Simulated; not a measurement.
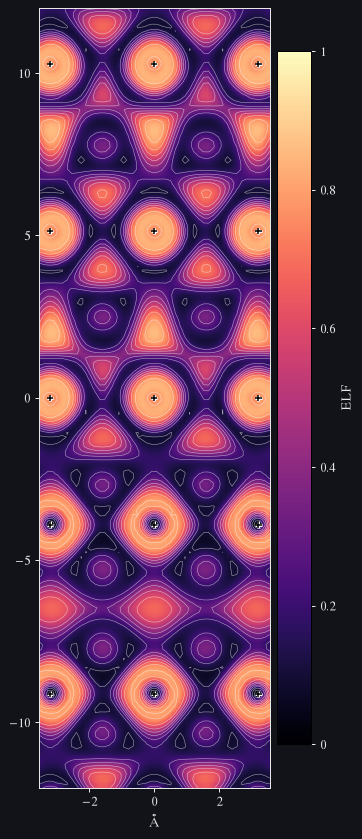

The electron localisation function on a plane through atoms (crosses mark nuclei in the plane).

All numbers below come from DFT r2SCAN, scalar-relativistic, plane waves, PAW.

Candidates:
A. Hf₃N₂, a = 3.21 Å, b = 3.21 Å, c = 23.31 Å, α = 90.00°, β = 90.00°, γ = 120.00°. Space group R-3m; a cell that goes back to a database of computed crystals (as listed there, or changed since), not necessarily the ambient phase.
B. Al₃GaN₄, a = 5.04 Å, b = 3.05 Å, c = 5.41 Å, α = 90.00°, β = 90.03°, γ = 90.00°. Space group Pm; a structure from a database of computed crystals, not necessarily the ambient phase; changed on purpose from its base cell (strain -0.0250 x Voigt [0, 1, 0, 0, 0, 0], atoms carried along); not relaxed (largest force 0.3 eV/Å); computed pressure about 6 GPa in this cell.
C. Rh, a = 2.81 Å, b = 2.81 Å, c = 4.17 Å, α = 90.00°, β = 90.00°, γ = 120.00°. Space group P6₃/mmc; a structure from a database of computed crystals, not necessarily the ambient phase; changed on purpose from its base cell (strain +0.040 along x and y, -0.040 along z, atoms carried along); computed pressure about −7 GPa in this cell; computed without spin polarisation.

Which candidate gave the map?

Candidate A: Hf₃N₂ on the (100) plane of the conventional cell, which holds Hf and N. Hf–Hf (3.21 Å): the ELF is about 0.20 at the midpoint (no localised pair shows between them).

Of two of the runs behind this (r2SCAN single point; inputs of 2 to 8 atoms), the shorter needed 7.7 s of wall time and the longer 9 s, on 2 threads of AMD EPYC 9R45 (Zen 5) or Intel Xeon 6975P-C (Granite Rapids). Launch command: `dft run input.yaml --threads 2 --pin off --max-ram 5120MiB --backend cpu --events-out ev --progress --plain --runs-dir out`. The hosts were shared, so the times are rough. The program was a development build.
